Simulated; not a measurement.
## Electronic structure of LiAl8As8 (cell charge +1, with a compensating background) (cell with a defect) in real space

Input file:

```
crystal:
  lattice:
    - [0.0, 5.675801601, -5.675801601]
    - [5.675801601, 5.675801601, 0.0]
    - [5.675801601, 0.0, -5.675801601]
  atoms:
    - { symbol: Al, position: [0.5, 0.0, 0.5] }
    - { symbol: Al, position: [0.5, 0.5, 0.5] }
    - { symbol: Al, position: [0.0, 0.0, 0.5] }
    - { symbol: Al, position: [0.0, 0.5, 0.5] }
    - { symbol: Al, position: [0.5, 0.0, 0.0] }
    - { symbol: Al, position: [0.5, 0.5, 0.0] }
    - { symbol: Al, position: [0.0, 0.0, 0.0] }
    - { symbol: Al, position: [0.0, 0.5, 0.0] }
    - { symbol: As, position: [0.125, 0.125, 0.125] }
    - { symbol: As, position: [0.125, 0.625, 0.125] }
    - { symbol: As, position: [0.625, 0.125, 0.125] }
    - { symbol: As, position: [0.625, 0.625, 0.125] }
    - { symbol: As, position: [0.125, 0.125, 0.625] }
    - { symbol: As, position: [0.125, 0.625, 0.625] }
    - { symbol: As, position: [0.625, 0.125, 0.625] }
    - { symbol: As, position: [0.625, 0.625, 0.625] }
    - { symbol: Li, position: [0.8929022787, 0.3778934859, 0.8668099521] }
total_charge: 1
basis:
  ecutwfc: 420
  xc_grid: 2
kpoints:
  mp_grid: { grid: [2, 2, 2], shift: [0.0, 0.0, 0.0] }
hamiltonian:
  xc: pbesol
scf:
  occupations: { method: gaussian, width: 0.02 }
output:
  forces: true
  stress: false
  eigenvalues: true
  write_density: true
  write_potential: true
  elf: true
  volumetric_format: npy
relax:
  adjacent_minimum: "off"
  f_tol: 0.02
  max_steps: 60
```

Run with:

```sh
dft run input.yaml --threads 4 --pin off --max-ram 8192MiB --backend cpu --events-out ev --progress --plain --runs-dir out
```

The fields are those of the relaxed geometry.

All numbers below come from DFT PBEsol, scalar-relativistic, plane waves, PAW.

The density is the valence pseudo-density of a PAW calculation; it isn't the true density close to the nuclei.

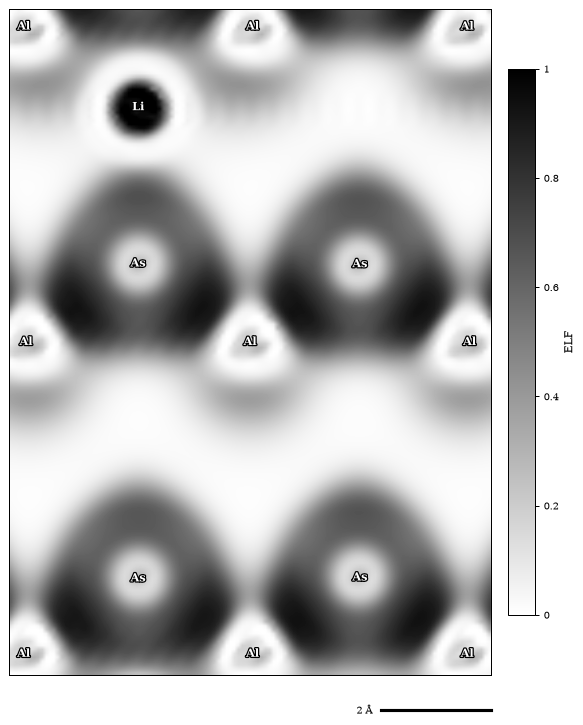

Figure 1. ELF on the (11̄0) plane of the calculation cell.

**Describe what can be read from this map.**

The plane passes through Al, As and Li nuclei. Al–As (2.38 Å): the ELF peaks at about 0.95 between the atoms. Li–Al (2.53 Å): the ELF is about 0.30 at the midpoint. Li–As (2.83 Å): the ELF peaks at about 0.70 in the valence shell of As, 1.2 Å from its nucleus, and is about 0.65 at the midpoint. Al–As (2.43 Å): the ELF peaks at about 0.95 between the atoms, as expected for localised, covalent bonding. Al–As (2.47 Å): the ELF peaks at about 0.95 between the atoms. The features right at Li lie inside the PAW spheres, where the map follows smoothed inner orbitals and isn't to be read closely.

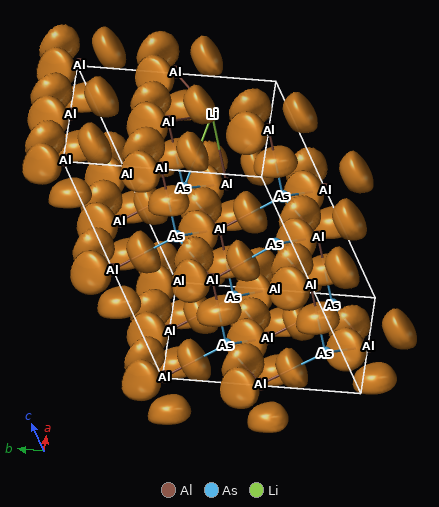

Figure 2. Isosurface of the ELF at 0.75 (orange), seen at an oblique angle. Only the valence region is drawn (cores and ρ < 0.01 e/Å³ removed). Sticks mark near contacts.

**Identify the bonds, lone pairs and shells in this picture.**

At this value the surface marks out 32 regions between bonded Al–As atoms (shared pairs), counted in one cell of 17 atoms. Any copies at cell faces, edges or corners count once.

**Does the calculation make it a metal, or give it a gap?**

It is gapped, with a Kohn–Sham gap of 1.3 eV at the computed k-points (the band edges may lie off the mesh, which would make the gap smaller).

Timing: the PBEsol relaxation behind this (17 atoms in its input) took 15 s on 4 threads of Intel Xeon Platinum 8488C (Sapphire Rapids), with a peak memory of 1.2 GiB. The host was shared with other jobs. The program was a development build.
